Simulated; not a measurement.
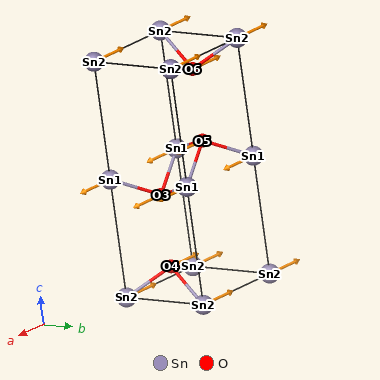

The system is SnO₂ (P6_3/mmc, No. 194; 6 atoms in the cell); the picture shows the reference structure; orange arrows give the pattern of the mode. The energy is mapped over a normal mode and a strain (zone-centre modes of the 6-atom cell of this scan) (x along [1 0 0], y along [1 2 0], z along [0 0 1] of the conventional cell). The first coordinate is: amplitude of mode 1 (21i cm⁻¹), largest displacement in the unstrained cell; the second: equal normal strain along x, y and z. Nothing is relaxed (the pattern is fixed in fractional coordinates). Grid: 7 × 7 points; 28 points were computed and 21 follow by symmetry. Points are written as (first, second). Energies: meV per cell, counted from the relaxed high-symmetry cell. Level of theory: DFT PBE+D3(BJ), scalar-relativistic, plane waves, PAW. Settings: cutoff 520 eV, k-mesh 12×12×4 in the order of the run's cell vectors, gaussian smearing 0.05 eV, no spin polarisation.

Its coordinates:

```
CELL_PARAMETERS angstrom
3.21129 0.00000 0.00000
-1.60565 2.78106 0.00000
0.00000 0.00000 10.33668
ATOMIC_POSITIONS crystal
Sn 0.00000 0.00000 0.50000
Sn 0.00000 0.00000 0.00000
O 0.66667 0.33333 0.40185
O 0.66667 0.33333 0.09815
O 0.33333 0.66667 0.59815
O 0.33333 0.66667 0.90185
```

The input of one point:

```yaml
crystal:
  lattice:
    - [3.2112908149, 0.0, 0.0]
    - [-1.6056454074, 2.7810594246, 0.0]
    - [0.0, 0.0, 10.3366770592]
  atoms:
    - { symbol: Sn, position: [-0.1949774738, 0.0, 0.5] }
    - { symbol: Sn, position: [0.1949774738, 0.0, 0.0] }
    - { symbol: O, position: [0.469238269, 0.3333333333, 0.4018520904] }
    - { symbol: O, position: [0.8640950643, 0.3333333333, 0.0981479096] }
    - { symbol: O, position: [0.1359049357, 0.6666666667, 0.5981479096] }
    - { symbol: O, position: [0.530761731, 0.6666666667, 0.9018520904] }
basis:
  ecutwfc: 520.0
kpoints:
  mp_grid: { grid: [12, 12, 4] }
hamiltonian:
  xc: pbe
  pseudopotentials: { kind: paw, paw: { folder: soft_1 } }
  dispersion: d3bj
scf:
  occupations: { method: gaussian, width: 0.05 }
output:
  forces: true
  stress: true
  eigenvalues: true
```

Range: amplitude of mode 1 (21i cm⁻¹), largest displacement in the unstrained cell from −0.634 to 0.634 Å; equal normal strain along x, y and z from −2.50 to 2.50 %.

What will the energy surface look like?

The lowest grid point is at (−0.634 Å, 0.00 %), −56 meV from the relaxed high-symmetry cell. It lies at the edge of the scanned range, so the true minimum may lie outside. The reference structure, at (0.000 Å, 0.00 %), is a saddle of this map. The highest grid point, (0.000 Å, −2.50 %), lies 297 meV above the lowest. The reference (P6_3/mmc) is not the lowest structure on this map: a distortion lowers the energy (space group C222_1 at the lowest grid point). The gap on the k-mesh is 2.2 eV at the lowest point and runs from 1.7 to 2.7 eV over the map.

```csv
"second ↓, first →",−0.634,−0.423,−0.211,0.000,0.211,0.423,0.634
2.50,154,173,192,201,192,173,154
1.67,43,62,84,92,84,62,43
0.83,−29,−8,14,24,14,−8,−29
0.00,−56,−34,−10,0,−10,−34,−56
−0.83,−34,−11,14,25,14,−11,−34
−1.67,42,66,93,105,93,66,42
−2.50,176,201,230,242,230,201,176
```

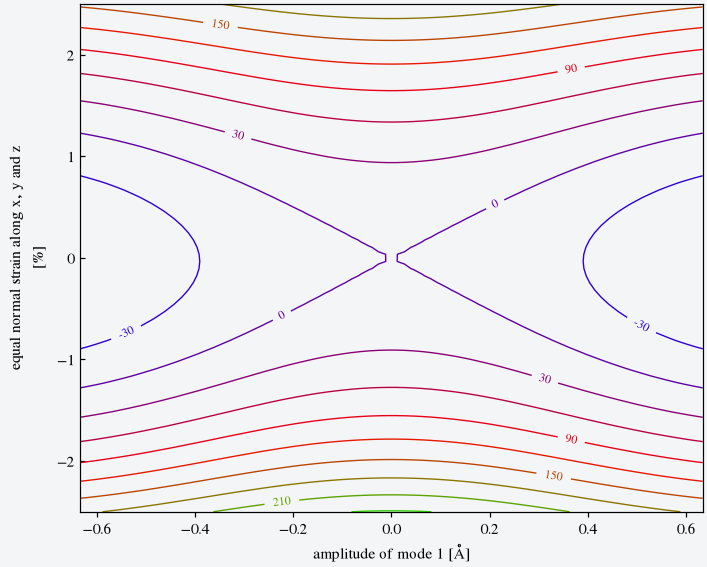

In the figure: contour lines labelled in meV. Between grid points the surface is interpolated.

Each point was launched as `dft run input.yaml --threads 2 --pin off --max-ram 4096MiB --backend cpu --events-out ev --progress --plain --runs-dir out`. Time for the 28 points that were run: 17 min on 2 threads of Arm Neoverse N1, with other jobs on the host.
